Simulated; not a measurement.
System: MgTe (space group Fm-3m).

Method: plane-wave DFT, no spin polarisation; energies at scaled volumes of the given cell, shape and fractions fixed, counted from the fit's minimum, third-order Birch-Murnaghan fit. All runs: no spin polarisation.

k mesh 8×8×8; occupations Fermi–Dirac; smearing width 0.05 eV; potentials built-in PAW; wave cutoff 420 eV; density cutoff 1680 eV.

Predict the energy against volume, with one curve for each functional. The cases: PBEsol; LDA.

The fitted equilibrium volumes, smallest first, are LDA 24.974, PBEsol 25.747 Å³/atom. The fitted bulk moduli, smallest first, are PBEsol 49.9, LDA 53.1 GPa.

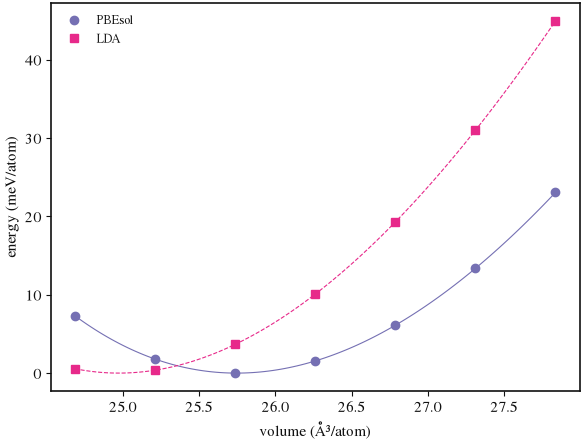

Time and hardware: 16 timed runs behind this took 1.1 to 11 s of wall time each (median 1.5 s), on 2 threads of Intel Xeon Platinum 8375C (Ice Lake). Shared hosts; development build.
